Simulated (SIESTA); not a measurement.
**Energy of WSi2 along an even scaling of the cell**

System: WSi2 (P6₂22, 9 atoms in the cell).
Method: Kohn-Sham DFT of a periodic cell, PBEsol, PseudoDojo 0.4 standard, converted to PSML, no spin polarisation (SIESTA 5.4.2).

The 7 runs differ only in the geometry, by an even scaling of the cell at fixed fractional positions. The structure derives from a Materials Project entry.

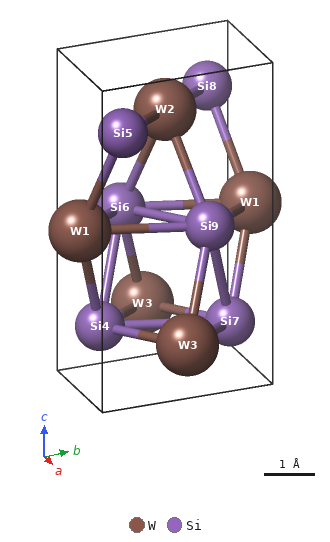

Figure 1. The structure of run 4 (ball-and-stick view of the cell of the calculation, seen slightly off an axis; atoms are numbered from 1 in the order of the input). An atom can appear more than once, as a periodic image.

**Input of run 4**
```
SystemName                      Si2W
SystemLabel                     Si2W
NumberOfSpecies                 2
NumberOfAtoms                   9
%block ChemicalSpeciesLabel
  1  74 W
  2  14 Si
%endblock ChemicalSpeciesLabel

LatticeConstant                 1.0 Ang
%block LatticeVectors
     4.6168523821     0.0000000000     0.0000000000
    -2.3084261911     3.9983114484     0.0000000000
     0.0000000000     0.0000000000     6.6532220000
%endblock LatticeVectors
AtomicCoordinatesFormat         Fractional
%block AtomicCoordinatesAndAtomicSpecies
     0.5000000000     0.0000000000     0.5000000000  1  W
     0.5000000000     0.5000000000     0.8333333333  1  W
     0.0000000000     0.5000000000     0.1666666667  1  W
     0.3272520000     0.1636260000     0.1666666667  2  Si
     0.8363740000     0.1636260000     0.8333333333  2  Si
     0.1636260000     0.3272520000     0.5000000000  2  Si
     0.6727480000     0.8363740000     0.1666666667  2  Si
     0.1636260000     0.8363740000     0.8333333333  2  Si
     0.8363740000     0.6727480000     0.5000000000  2  Si
%endblock AtomicCoordinatesAndAtomicSpecies

%block kgrid.MonkhorstPack
    5   0   0  0.0
    0   5   0  0.0
    0   0   3  0.0
%endblock kgrid.MonkhorstPack
XC.Functional                   GGA
XC.Authors                      PBEsol
PAO.BasisSize                   DZP
PAO.EnergyShift                 0.003 Ry
Mesh.Cutoff                     800 Ry
OccupationFunction              FD
ElectronicTemperature           0.05 eV
MaxSCFIterations                120
SCF.MustConverge                false
SCF.Mixer.Method                Pulay
SCF.Mixer.Weight                0.25
SCF.Mixer.History               8
SCF.DM.Tolerance                5.0e-05
SCF.H.Tolerance                 1.0e-03 eV
WriteForces                     true
Charge.Mulliken                 end
%block PAO.Basis
  W 5
  n=5 0 2
    3.045 0.000
  n=6 0 2
    7.595 0.000
  n=5 1 2
    3.655 0.000
  n=6 1 1
    7.595
  n=5 2 2
    6.615 0.000
%endblock PAO.Basis
```

Command:
```bash
siesta Si2W.fdf > Si2W.out 2>&1
```

Run 2 differs from it as follows:
```diff
-     4.6168523821     0.0000000000     0.0000000000
-    -2.3084261911     3.9983114484     0.0000000000
-     0.0000000000     0.0000000000     6.6532220000
+     4.5544548361     0.0000000000     0.0000000000
+    -2.2772274181     3.9442735884     0.0000000000
+     0.0000000000     0.0000000000     6.5633025718
```

**Results, with one run withheld**

| run | volume per atom (Å³) | free energy per atom, from the lowest run given (meV) | pressure (GPa) | gap on the mesh (eV) |
| --- | --- | --- | --- | --- |
| 1 | 12.827 | 18.36 | 10.90 | 0.58 |
| 2 | 13.100 | ? | ? | ? |
| 3 | 13.373 | 0.00 | 0.32 | 0.54 |
| 4 | 13.646 | 3.40 | −4.20 | 0.50 |
| 5 | 13.919 | 14.11 | −8.26 | 0.46 |
| 6 | 14.192 | 31.29 | −11.83 | 0.42 |
| 7 | 14.465 | 54.26 | −15.06 | 0.39 |

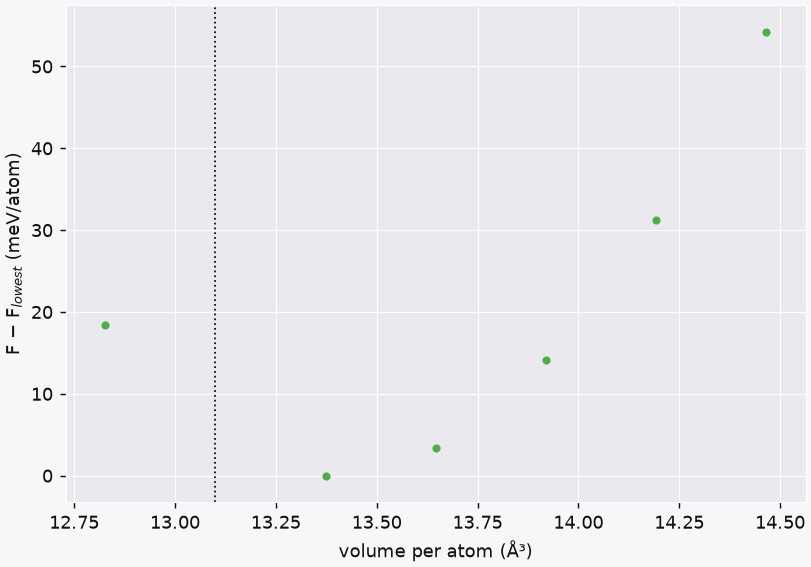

Figure 2. Free energy per atom of the runs given; the dotted line marks run 2.

What should run 2 give?

A cubic polynomial in V^(−2/3) (the Birch–Murnaghan form), fitted to the 6 runs given, misses them by at most 0.02 meV per atom. With x = V^(−2/3) − 0.17449 Å⁻², it reads F = 5.6245 − 3939.7 x + 6.8407e+05 x² + 8.6224e+05 x³ (meV per atom). At run 2 it gives 4.65 meV per atom, and the run itself gives 4.67. The slope of the fit gives a pressure −dF/dV of 5.29 GPa there, and the run prints 5.29 GPa. The fit has its minimum at 13.389 Å³ per atom, where V d²F/dV² gives 231 GPa. Cell shape and fractional positions are held, so this is the stiffness under even scaling; the relaxed bulk modulus wasn't computed. The gap on the mesh goes, without turning, from 0.58 eV in run 1 to 0.39 eV in run 7; run 2 has 0.57 eV. These are gaps of this functional on this mesh, which can miss the band edges; they aren't the measured gap.

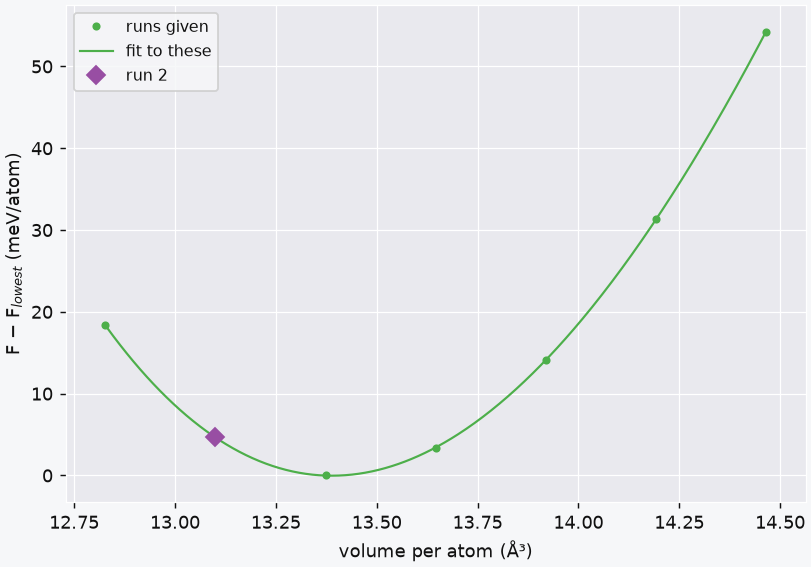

Figure 3. The fit and the withheld run.

**Some lines of the output (run 2)**
```
[...]
outcell: Cell volume (Ang**3)        :    117.9033
stepf: Fermi-Dirac step function
siesta: Etot    =     -6877.805956
siesta: FreeEng =     -6877.812457
        iscf     Eharris(eV)        E_KS(eV)     FreeEng(eV)     dDmax    Ef(eV) dHmax(eV)
siesta: E_KS(eV) =            -6882.8309
siesta: E_KS - E_eggbox =     -6882.8309
siesta: Etot    =     -6882.830896
siesta: FreeEng =     -6882.831207
siesta:         Fermi =      -4.941959
siesta: Cell volume =        117.903272 Ang**3
    Orbital volume contribution        =          10.252543 eV
```

Notes: Points of doubt noted for this run: mulliken charges of long orbitals. Spin–orbit coupling is left out, which matters for W. With a small basis of atomic orbitals these values can differ much from converged plane-wave results.

Run times: 7 timed runs behind this (PBEsol single point; inputs of 9 atoms) took 4.1 to 4.9 min of wall time each (median 4.3 min), on one thread of Arm Neoverse V2. Launch command of the longest: `siesta < Si2W.fdf > Si2W.out 2>&1`. The hosts were shared with other jobs.
